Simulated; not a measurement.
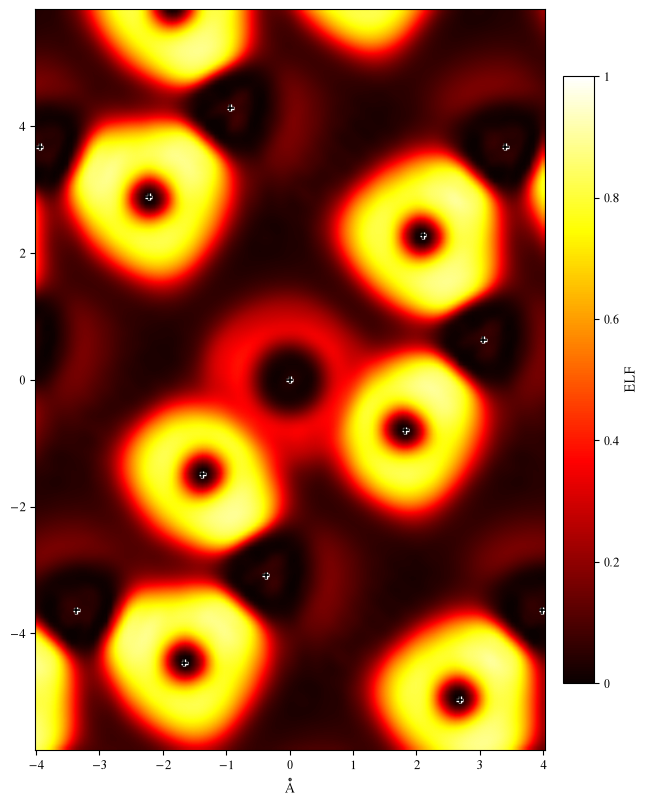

The ELF on a plane through atoms (crosses mark nuclei in the plane).

These are results of an electronic-structure code, DFT PBEsol, scalar-relativistic, plane waves, PAW, not measurements.

Candidates:
A. MgAl17N18 (cell charge −1, with a compensating background) (cell with a defect), a = 7.34 Å, b = 7.34 Å, c = 7.34 Å, α = 79.00°, β = 79.00°, γ = 79.00°. 
B. Sn7PO16 (cell with a defect), a = 6.74 Å, b = 6.74 Å, c = 8.00 Å, α = 114.92°, β = 114.92°, γ = 90.00°. The program warned that a starting moment wasn't kept; spin-polarised, but the moments vanished.
C. Al17GeN18 (cell with a defect), a = 7.34 Å, b = 7.34 Å, c = 7.34 Å, α = 79.00°, β = 79.00°, γ = 79.00°. Spin-polarised.

> Which system is this?

Candidate C: Al17GeN18 on the (011̄) plane of the calculation cell, which holds Ge, Al and N. Al–N (1.89 Å): the ELF peaks at about 0.90 in the valence shell of N, 0.8 Å from its nucleus, and is about 0.85 at the midpoint. Ge–N (1.99 Å): the ELF peaks at about 0.80 in the valence shell of N, 0.6 Å from its nucleus, and is about 0.50 at the midpoint.

Time and hardware: 3 timed runs behind this (PBEsol relaxation; inputs of 24 to 36 atoms) took 6.9 to 75 s of wall time each, on 8 threads of Arm Neoverse V1 or Arm Neoverse V2. The hosts were shared with other jobs. The program was a development build.
